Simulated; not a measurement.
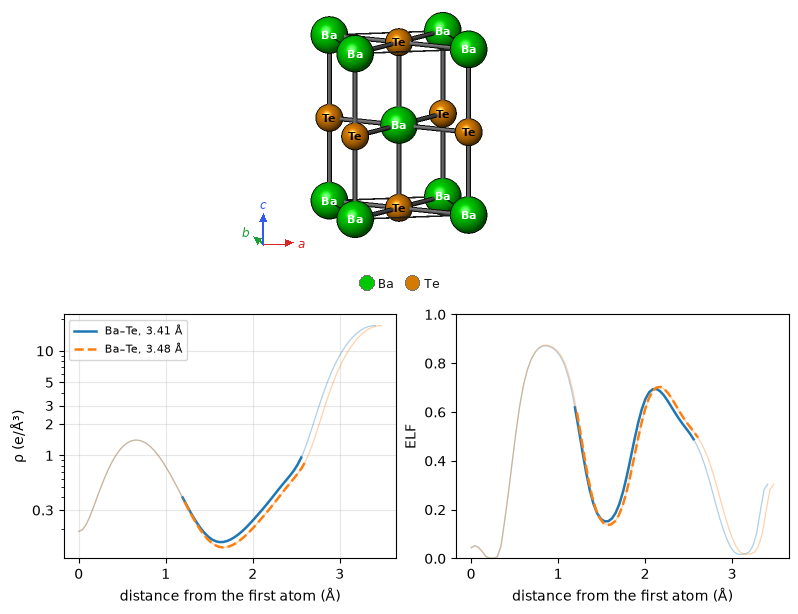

Figure. BaTe. Valence pseudo-density and ELF along straight lines between neighbouring atoms. Thin, pale parts lie inside the atomic spheres. The structure is drawn too.

Space group I4/mmm; changed on purpose from its base cell (zz strain of +2 %, PAW files).

All numbers below come from DFT, PBEsol, PAW with the program's default frozen-core files, scalar-relativistic.

The density is the valence pseudo-density of a PAW calculation; it isn't the true density close to the nuclei.

```
Ba Te
1.0
     3.41000   -3.41000    0.00000
     3.41000    3.41000    0.00000
     0.00000    0.00000    6.95640
Ba Te
2 2
Cartesian
  0.0000 0.0000 0.0000
  3.4100 0.0000 3.4782
  3.4100 0.0000 0.0000
  0.0000 0.0000 3.4782
```

### What can be read from the curves?

Ba–Te (3.41 Å): ρ at the midpoint is about 0.15 e/Å³; the ELF peaks at about 0.70 in the valence shell of Te, 1.3 Å from its nucleus, and drops to about 0.15 between the two atoms; no shared electron pair shows on this line.
Ba–Te (3.48 Å): ρ is about 0.14 e/Å³ halfway; the ELF peaks at about 0.70 in the valence shell of Te, 1.3 Å from its nucleus, and drops to about 0.15 between the two atoms; no shared electron pair shows on this line.

Timing: the run behind this (2 atoms in its input) took 9.5 s of wall time on one thread of Intel Xeon Platinum 8488C (Sapphire Rapids), with a peak memory of 0.55 GiB. The command was `dft run input.yaml --threads 1 --pin off --max-ram 3072MiB --backend cpu --events-out ev --progress --plain --runs-dir out`. The host was shared, and the program was a development build.
